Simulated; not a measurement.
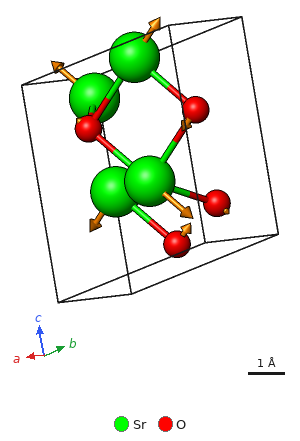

One vibrational mode of solid SrO at the zone centre of a doubled cell. The orange arrows are the displacements of the atoms (eigenvector over the root of the mass), of arbitrary overall length and sign. Style: ball-and-stick. Shown: the cell of the calculation, from a free direction.

Level of theory: DFT PBEsol, scalar-relativistic, plane waves, PAW.

The input:
```yaml
crystal:
  lattice:
    - [4.2356603166, 0.0, 0.0]
    - [2.1178301583, -3.668189436, -5.1092242448]
    - [2.1178301583, 3.668189436, -5.1092242448]
  atoms:
    - { symbol: Sr, position: [0.46875, 0.1979166666, 0.8645833334] }
    - { symbol: Sr, position: [0.96875, 0.6979166666, 0.3645833334] }
    - { symbol: Sr, position: [0.71875, 0.6145833333, 0.9479166666] }
    - { symbol: Sr, position: [0.21875, 0.1145833333, 0.4479166666] }
    - { symbol: O, position: [0.21875, 0.4479166666, 0.1145833334] }
    - { symbol: O, position: [0.71875, 0.9479166666, 0.6145833334] }
    - { symbol: O, position: [0.96875, 0.3645833334, 0.6979166666] }
    - { symbol: O, position: [0.46875, 0.8645833334, 0.1979166667] }
basis:
  ecutwfc: 420
kpoints:
  mp_grid: { grid: [6, 6, 6] }
hamiltonian:
  xc: pbesol
scf:
  occupations: { method: gaussian, width: 0.05 }
output:
  eigenvalues: true
phonons:
  method: fd
  supercell: [1, 1, 1]
  amplitude: 0.02
  eigenvectors: true
  dielectric: false
```

Command:
```bash
dft run input.yaml --threads 2 --pin off --max-ram 5120MiB --backend cpu --events-out ev --progress --plain --runs-dir out
```

Frequencies are those without the non-analytic (LO–TO) term.

Give the character and frequency of this mode.

Answer. This is a doubly degenerate mode (one member of the set is drawn) at 212 cm⁻¹, level 6 of 12, counted from below (the three translations aside). Atoms of one kind move against one another, with no net shift of any sublattice; it stretches the shortest O–Sr bonds (2.45 Å); the kinetic energy is shared as Sr 98 %, O 2 %. It changes sign from one half of the doubled cell to the other: it belongs to the zone boundary, q = (0, 1/2, 1/2) in the reciprocal vectors of the undoubled cell.

Timing: the PBEsol phonon run behind this needed 2.3 min on 2 threads of Arm Neoverse V1, with a peak memory of 0.8 GiB. The host was shared, and the program was a development build.
